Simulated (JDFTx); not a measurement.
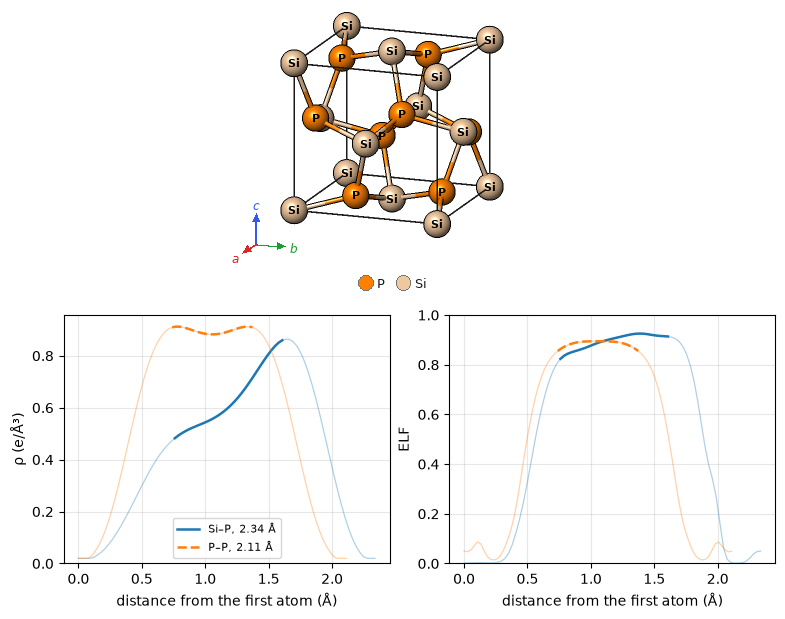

The picture shows: SiP2. Valence charge density (pseudo) and electron localisation function along straight lines between neighbouring atoms. Thin, pale parts lie inside the atomic spheres. The structure is drawn too.

Space group Pa-3; not relaxed (largest force 0.4 eV/Å); computed pressure about 10 GPa in this cell.

All numbers below come from Kohn-Sham DFT of a periodic cell, PBEsol, PseudoDojo-SR-PBEsol-0.4.1-standard in JDFTx.

Core electrons are replaced by pseudopotentials, and the valence fields are smoothed inside the atomic spheres.

**What can be read from the curves?**

Si–P (2.34 Å): ρ is about 0.59 e/Å³ halfway; the ELF peaks at about 0.95 between the atoms.
P–P (2.11 Å): the density is about 0.88 e/Å³ at the midpoint; the ELF peaks at about 0.90 between the atoms, as expected for a shared electron pair.

Time and hardware: the PBEsol equation of state behind this (12 atoms in its input) took 69 s (wall time) on one thread of AMD EPYC 9R45 (Zen 5). The command was `jdftx -c 1 -i SiP2.in -o SiP2.out`. The host was shared with other jobs.
